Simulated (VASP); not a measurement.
**A series of single points on SnS₂**

System: SnS₂ (3 atoms in the cell).
Method: Kohn-Sham DFT of a periodic cell, PBEsol, VASP PAW PBE potentials, recommended, no spin polarisation (VASP 6.6.1).

The 7 runs differ only in the geometry, by an even scaling of the cell at fixed fractional positions. The structure derives from an entry of the Crystallography Open Database.

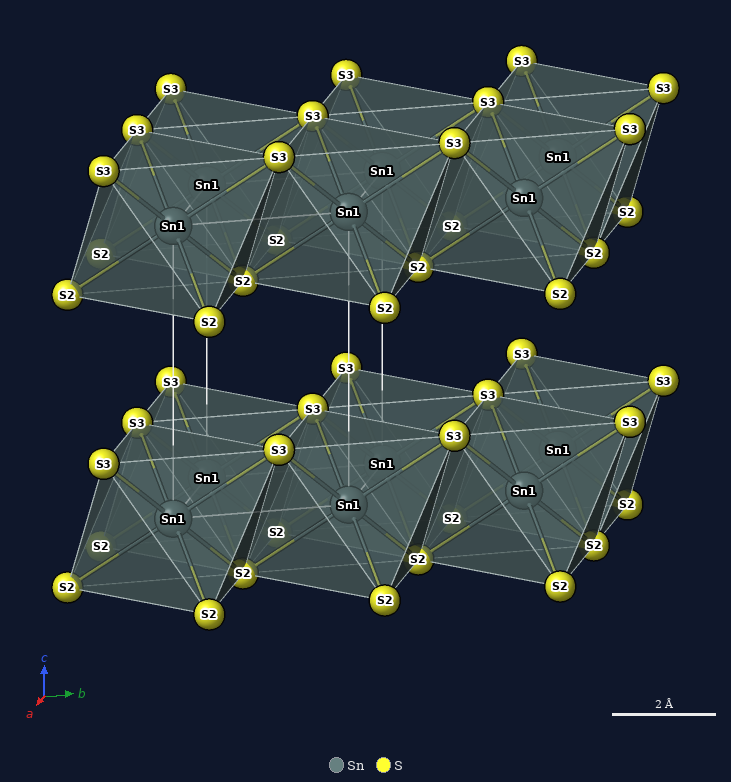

Figure 1. The structure of run 4 (polyhedral view of the cell of the calculation, repeated 1 × 2 × 1, seen slightly off an axis; polyhedra are completed across the faces of the cell; atoms are numbered from 1 in the order of the input).

## INCAR of run 4
```
ALGO = Normal ; EDIFF = 1E-7
ENCUT = 520 ; GGA = PS
ISIF = 2 ; ISMEAR = -1
LASPH = True ; LCHARG = False
LREAL = False ; LWAVE = False
NBANDS = 20 ; NELM = 80
PREC = Accurate ; SIGMA = 0.05
```

## KPOINTS of run 4
```
k-points
0
Gamma
  8 8 5
```

## POSCAR of run 4
```
SnS2
1.0
    3.6390000000      0.0000000000      0.0000000000
   -1.8195000000      3.1514664444      0.0000000000
    0.0000000000      0.0000000000      5.8680000000
Sn S
1 2
Direct
    0.0000000000      0.0000000000      0.0000000000
    0.6666666667      0.3333333333      0.7500000000
    0.3333333333      0.6666666667      0.2500000000
```

Command:
```bash
cat potpaw_PBE.64/Sn_d/POTCAR potpaw_PBE.64/S/POTCAR > POTCAR
mpirun -np 1 vasp_std > vasp.out
```

Run 5 differs from it as follows:
```diff
-    3.6390000000      0.0000000000      0.0000000000
-   -1.8195000000      3.1514664444      0.0000000000
-    0.0000000000      0.0000000000      5.8680000000
+    3.6631000401      0.0000000000      0.0000000000
+   -1.8315500200      3.1723376913      0.0000000000
+    0.0000000000      0.0000000000      5.9068620597
```

## Results, with one run withheld

```csv
run,volume per atom (Å³),"free energy per atom, from the lowest run given (meV)",pressure (GPa),gap on the mesh (eV)
1,21.086,33.94,7.21,1.52
2,21.535,16.82,4.94,1.47
3,21.983,5.72,2.91,1.43
4,22.432,0.00,1.09,1.39
5,22.880,?,?,?
6,23.329,2.46,−1.97,1.30
7,23.778,9.66,−3.26,1.26
```

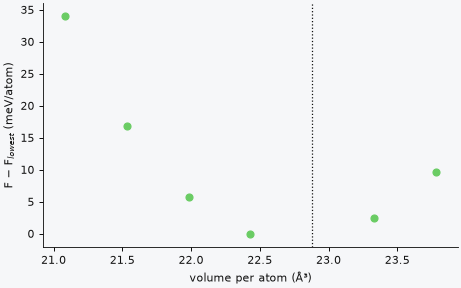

Figure 2. Free energy per atom of the runs given; the dotted line marks run 5.

Estimate the energy of run 5 from the others.

A cubic polynomial in V^(−2/3) (the Birch–Murnaghan form), fitted to the 6 runs given, misses them by at most 0.01 meV per atom. With x = V^(−2/3) − 0.12613 Å⁻², it reads F = 0.91933 + 2602.5 x + 8.3723e+05 x² + 2.391e+06 x³ (meV per atom). At run 5 it gives −0.92 meV per atom, and the run itself gives −0.92. The slope of the fit gives a pressure −dF/dV of −0.46 GPa there, and the run prints −0.53 GPa. The two needn't agree exactly: the fit is approximate, and the printed stress carries an error of its own. The fit has its minimum at 22.746 Å³ per atom, where V d²F/dV² gives 80.2 GPa. Cell shape and fractional positions are held, so this is the stiffness under even scaling; the relaxed bulk modulus wasn't computed and can be far lower in a crystal of layers, chains or molecules like this one. The gap on the mesh goes, without turning, from 1.52 eV in run 1 to 1.26 eV in run 7; run 5 has 1.34 eV. These are gaps of this functional on this mesh, which can miss the band edges; they aren't the measured gap.

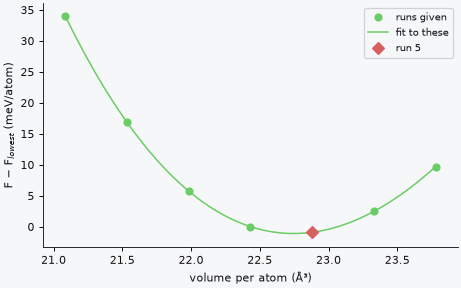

Figure 3. The fit and the withheld run.

## OSZICAR and lines of OUTCAR (run 5)
```
N       E                     dE             d eps       ncg     rms          rms(c)
DAV:   1     0.214674179862E+03    0.21467E+03   -0.12278E+04  1648   0.154E+03
DAV:   2     0.111947767643E+02   -0.20348E+03   -0.19521E+03  1712   0.418E+02
DAV:   3    -0.137638999139E+02   -0.24959E+02   -0.24376E+02  1948   0.120E+02
DAV:   4    -0.146967663567E+02   -0.93287E+00   -0.93077E+00  1984   0.244E+01
DAV:   5    -0.147217499742E+02   -0.24984E-01   -0.24981E-01  2252   0.406E+00    0.843E+00
DAV:   6    -0.143033421061E+02    0.41841E+00   -0.81614E-01  2456   0.103E+01    0.586E+00
DAV:   7    -0.142711829186E+02    0.32159E-01   -0.24580E-01  2048   0.340E+00    0.162E+00
DAV:   8    -0.142682738904E+02    0.29090E-02   -0.25756E-02  2208   0.155E+00    0.600E-01
DAV:   9    -0.142682654716E+02    0.84188E-05   -0.20665E-03  1880   0.343E-01    0.145E-01
DAV:  10    -0.142682614742E+02    0.39974E-05   -0.27545E-04  2104   0.104E-01    0.683E-02
DAV:  11    -0.142682841334E+02   -0.22659E-04   -0.37429E-05  1820   0.364E-02    0.150E-02
DAV:  12    -0.142682849470E+02   -0.81358E-06   -0.20465E-06  2120   0.977E-03    0.116E-02
DAV:  13    -0.142682859459E+02   -0.99892E-06   -0.16911E-06  1812   0.857E-03    0.281E-03
DAV:  14    -0.142682859433E+02    0.25643E-08   -0.76049E-08  1488   0.174E-03
   1 F= -.14268286E+02 E0= -.14268286E+02  d E =-.142115E-06
[... from OUTCAR:]
  free energy    TOTEN  =       -14.26828594 eV
  energy without entropy =      -14.26828580  energy(sigma->0) =      -14.26828587
 E-fermi :   5.1834     XC(G=0):  -9.7682     alpha+bet :-11.2288
  free  energy   TOTEN  =       -14.2682859433 eV
  energy  without entropy=      -14.2682858012  energy(sigma->0) =      -14.26828587
```

Wall time of the runs with 3 atoms in the input: PBEsol single point, 36 s; PBEsol equation of state (5 runs), 38 to 40 s each. They ran on one MPI rank of Intel Xeon Platinum 8488C (Sapphire Rapids). This isn't a like-for-like benchmark. The hosts were shared with other jobs, which can slow a run.
